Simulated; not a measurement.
The structure in question:

```xyz
18
Lattice="13.6783 0.0000 0.0000 0.0000 6.1320 0.0000 -6.8310 0.0000 6.8476" Properties=species:S:1:pos:R:3 pbc="T T T"
Ge   13.5665    3.0660    0.0756
Ge    9.4446    3.0660    1.2862
Sb   -1.3207    0.0000    2.8579
Sb    8.3181    0.0000    4.0255
Te    8.2310    3.0660    4.0888
Te   -2.7069    0.0000    5.5452
Te    6.9090    3.0660    0.0441
Te    9.5385    0.0000    1.3429
Te   -1.3444    3.0660    2.6461
Ge    6.7274    0.0000    0.0756
Ge    2.6055    0.0000    1.2862
Sb    5.5184    3.0660    2.8579
Sb    1.4789    3.0660    4.0255
Te    1.3918    0.0000    4.0888
Te    4.1322    3.0660    5.5452
Te    0.0699    0.0000    0.0441
Te    2.6994    3.0660    1.3429
Te    5.4948    0.0000    2.6461
```

Question: Summarise the structure in words.

Answer: The solid is Ge₂Sb₂Te₅. It is base-centred monoclinic, space group Cm (No. 8). Counting shared atoms by their share gives 4 Ge, 4 Sb, 10 Te, or 18 atoms. The coordination shell of Ge holds six Te in a distorted octahedral arrangement at 2.82 to 3.20 Å. Around each Sb lie six Te in a distorted octahedral arrangement at 2.95 to 3.20 Å. The numbers of neighbours within bonding distance are Te 4 to 5 (mean 4.8). The bonds build a three-dimensional framework.

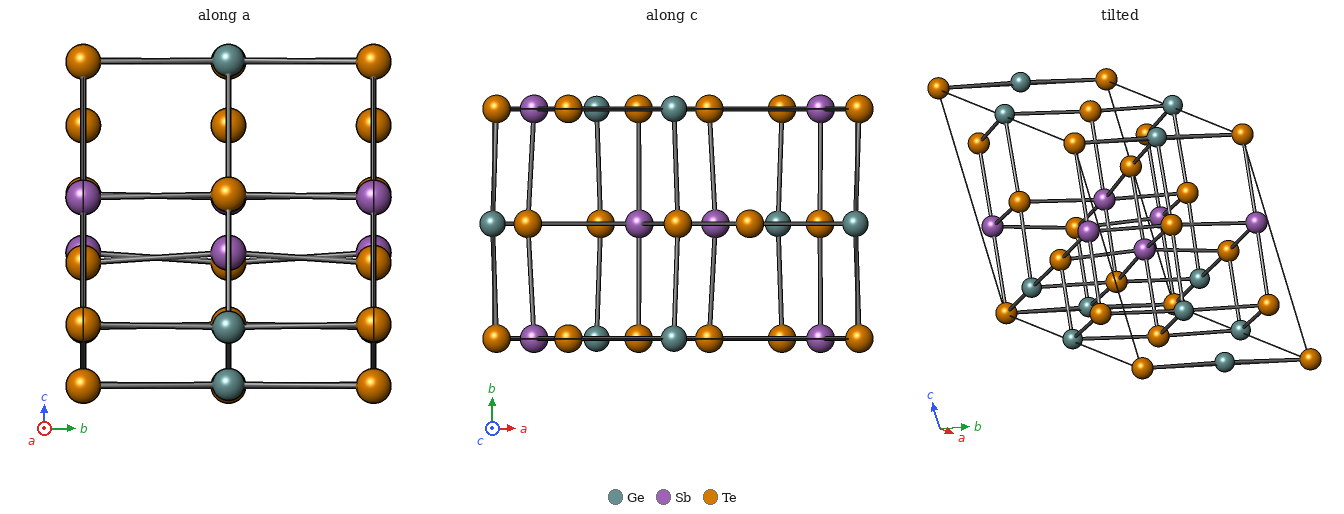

The structure above is drawn in ball-and-stick style and viewed along the a axis, along the c axis and slightly off an axis. The conventional unit cell is drawn as a box. Colours: germanium teal, antimony purple, tellurium orange.

Starting structure: a structure listed in the Materials Project. Earlier steps of the study, as a rule a relaxation of our own, may have changed the cell and positions, so they can lie some per cent off the listed ones. It was set up as input for a calculation with the program.

Cost: the PBE single point behind this (9 atoms in its input) lasted 0.06 s of wall time on 2 threads of Intel Xeon at 2.5 GHz (Skylake/Cascade Lake). Command: `dft run input.yaml --threads 2 --pin off --max-ram 5120MiB --backend cpu --events-out ev --progress --plain --runs-dir out`. The host was shared with other jobs. The program was a development build.
